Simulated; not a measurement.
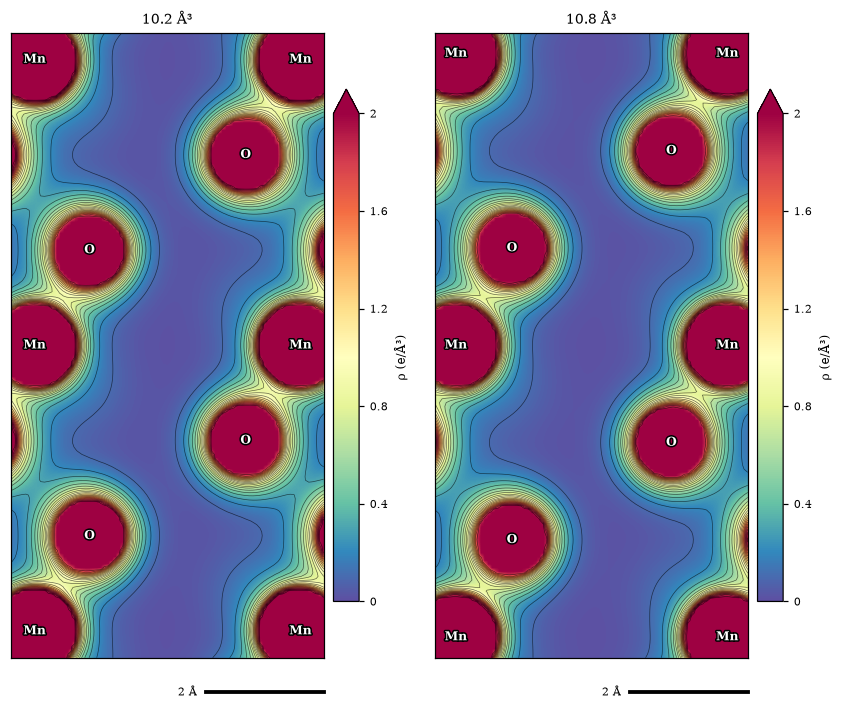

MnO2. The valence pseudo-density of cells scaled evenly to different volumes (given per atom above each panel), on the (110) plane of each (indices in the axes of the cell below), at one length scale and on one colour scale.

A structure from a database of computed crystals, not necessarily the ambient phase; spin-polarised.

Method: Kohn-Sham DFT of a periodic cell, LDA, built-in PAW.

The density is the valence pseudo-density of a PAW calculation; it isn't the true density close to the nuclei.

The largest cell:

```cif
data_structure
_symmetry_space_group_name_H-M 'P 1'
_symmetry_Int_Tables_number 1
_cell_length_a 2.8566
_cell_length_b 2.8566
_cell_length_c 4.6014
_cell_angle_alpha 90.000
_cell_angle_beta 90.000
_cell_angle_gamma 120.000
_cell_volume 32.52
loop_
_atom_site_label
_atom_site_type_symbol
_atom_site_fract_x
_atom_site_fract_y
_atom_site_fract_z
_atom_site_occupancy
Mn1 Mn 0.00000 0.00000 0.50000 1
O1 O 0.33333 0.66667 0.70629 1
O2 O 0.66667 0.33333 0.29371 1
```

| volume (Å³/atom) | Mn–O contact in the plane (Å) | ρ at its midpoint (e/Å³) | pressure (GPa) | largest moment (μB) | 
| --- | --- | --- | --- | --- |
| 10.19 | 1.864 | 0.883 | 4.3 | 2.40 | 
| 10.41 | 1.877 | ? | ? | ? | 
| 10.84 | 1.903 | 0.806 | −8.9 | 2.47 | 

Question: What values belong in the row with question marks?

Answer: Over the known rows ln ρ falls by 2.34 per Å of Mn–O distance (the line through the two), which gives 0.857 e/Å³ at 1.877 Å; the calculation gives 0.856 e/Å³. For the pressure, a straight line in volume between the neighbouring rows gives −0.2 GPa; the calculation gives −0.6, lower because pressure rises ever faster on compression. For the largest moment, a straight line in volume between the neighbouring rows gives 2.42 μB; the calculation gives 2.42.

Timing: 3 timed runs behind this (LDA single point; inputs of 3 atoms) took 4.3 to 4.5 s of wall time each, on 2 threads of Arm Neoverse V2. Launch command: `dft run input.yaml --threads 2 --pin off --max-ram 5632MiB --backend cpu --events-out ev --progress --plain --runs-dir out`. The hosts were shared, so the times are rough. The program was a development build.
